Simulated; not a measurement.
Start from this file.

```xyz
4
Lattice="3.8700 0.0000 0.0000 0.0000 3.8700 0.0000 0.0000 0.0000 3.8700" Properties=species:S:1:pos:R:3 pbc="T T T"
V     0.0000    0.0000    0.0000
Pt    0.0000    1.9350    1.9350
Pt    1.9350    0.0000    1.9350
Pt    1.9350    1.9350    0.0000
```

**Work out the structure from the coordinates.**

The solid is VPt$_{3}$. The atoms follow space group Pm-3m (No. 221); the Bravais lattice is primitive cubic. The prototype is Cu₃Au (L1₂) type. Atoms per cell: 4 (1 V, 3 Pt). The V atoms are each bonded to twelve Pt in a cuboctahedral arrangement at 2.74 Å. The coordination shell of Pt holds eight Pt and four V in a cuboctahedral arrangement (2.74 Å to Pt, 2.74 Å to V). The bonds build a three-dimensional framework.

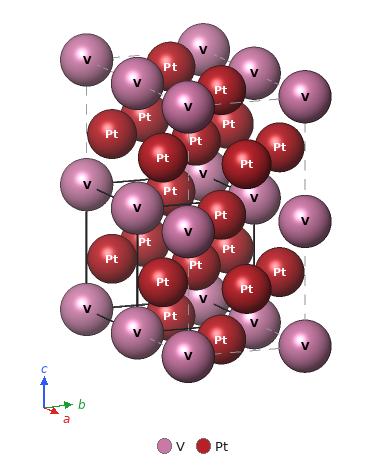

Drawn in the spheres-only manner and seen slightly off an axis. A block of 2×1×2 cells is shown, with one conventional unit cell in solid outline. Colours: vanadium pink, platinum red.

The starting point was a structure as deposited in the Crystallography Open Database. Earlier steps of the study may have refined or changed the cell and positions. A calculation with the program used it as input.

At this level of theory the cell isn't at rest (compressed, at 10 GPa), so its distances can differ from those at equilibrium, the more so the softer the solid.

The run behind this (4 atoms in its input) needed 1.8 min (wall time) on one thread (processor not recorded). The program was a development build.
